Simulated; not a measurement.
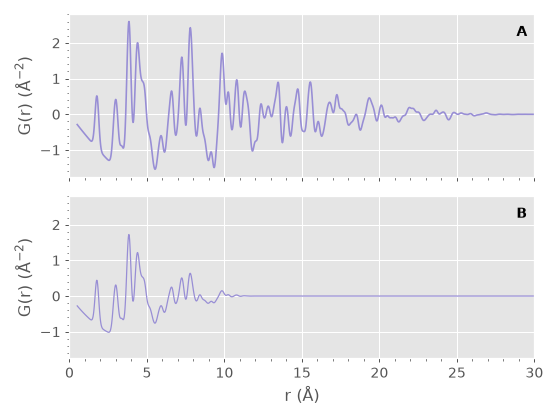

The curve is a calculated X-ray PDF: distances of the static structure, each pair weighted by the product of the atomic numbers (X-ray weights at Q = 0), broadened by Gaussians with σ = 0.12 Å, for spherical particles of Rb2MoO4 with the bulk structure: the bulk G(r) is multiplied by the envelope of a sphere of diameter D, 1 − 3r/2D + r³/2D³, with no surface relaxation. The number density is 0.0468 atoms per Å³. Basis of the simulation: coordinates from a relaxation with DFT, PAW plane waves, pbe.

> The diameters are 12 and 30 Å. Which curve belongs to which?

curve A: 30 Å; curve B: 12 Å. The smaller the particle, the sooner the oscillations die out.

Cost: the run behind this (14 atoms in its input) took 3.4 min of wall time on 2 threads of Arm Neoverse V1, with a peak memory of 0.83 GiB. The host was shared, and the program was a development build.
